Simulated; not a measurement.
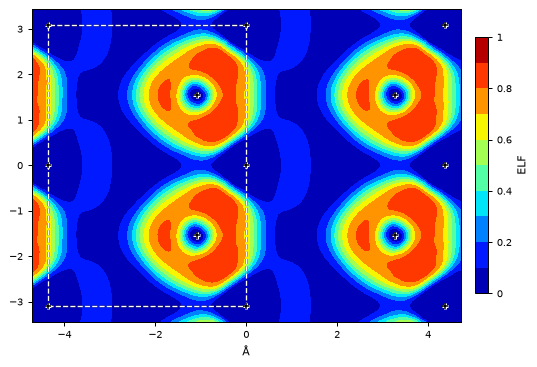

The ELF on a plane through atoms (crosses mark nuclei in the plane).

Theory: DFT PBE, plane waves, PAW.

Candidates:
A. Si, a = 5.43 Å, b = 5.43 Å, c = 5.43 Å, α = 90.00°, β = 90.00°, γ = 90.00°. Space group Fd-3m.
B. AlN, a = 4.37 Å, b = 4.37 Å, c = 4.37 Å, α = 90.00°, β = 90.00°, γ = 90.00°. Space group F-43m; a cell that goes back to a database of computed crystals (as listed there, or changed since), not necessarily the ambient phase.

> Which candidate gave the map?

Candidate B: AlN on the (011) plane of the conventional cell, which holds Al and N. Al–N (1.89 Å): the ELF peaks at about 0.90 in the valence shell of N, 0.8 Å from its nucleus, and is about 0.85 at the midpoint.

Time and hardware: of two timed runs behind this (inputs of 2 atoms), the shorter needed 0.7 s of wall time and the longer 5 s, on one thread of Arm Neoverse V1. The hosts were shared with other jobs. The program was a development build.
